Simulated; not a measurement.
Co (Fm-3m, No. 225): the input geometry of a calculation.

```yaml
crystal:
  lattice:
    - [3.54410, 0.00000, 0.00000]
    - [0.00000, 3.54410, 0.00000]
    - [0.00000, 0.00000, 3.54410]
  atoms:
    - { symbol: Co, position: [0.00000, 0.00000, 0.00000] }
    - { symbol: Co, position: [0.00000, 0.50000, 0.50000] }
    - { symbol: Co, position: [0.50000, 0.00000, 0.50000] }
    - { symbol: Co, position: [0.50000, 0.50000, 0.00000] }
```

Q: What will a map of the projected electrostatic potential along [001] show? Computed as the sum of neutral-atom potentials (tabulated electron scattering factors, B = 0.5 Å²) projected along the beam and smoothed by 0.25 Å; brighter is more positive. The display is stretched by a gamma of 0.7; percentages refer to the linear signal.

A: The columns repeat on a square net with a repeat of 1.77 Å (plane group p4mm). All columns are alike (Co). The shortest distance between visible columns is 1.77 Å in projection. Along the beam the structure repeats every 3.54 Å (by the cell; the image doesn't show it).

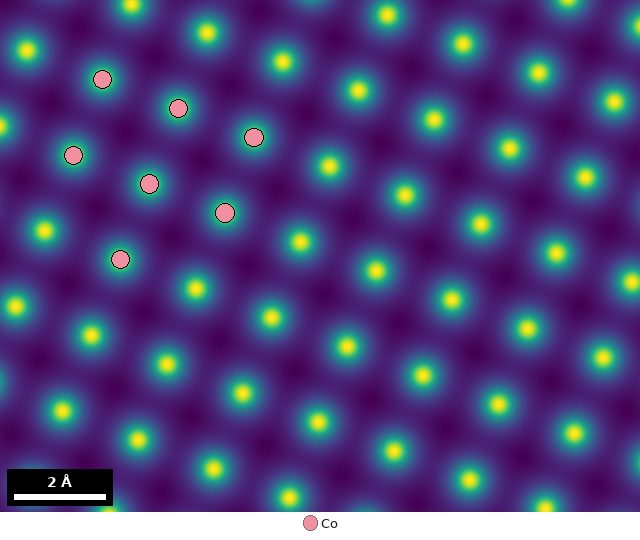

The simulated image, with the columns of the model marked in one corner.

Q: What mean inner potential do neutral atoms give for this crystal?

A: About 29 V (the sum of the forward scattering factors over the cell volume; bonding usually lowers the true value).

The calculation behind this took 1.1 s of wall time on 2 threads (processor not recorded). The program was a development build.
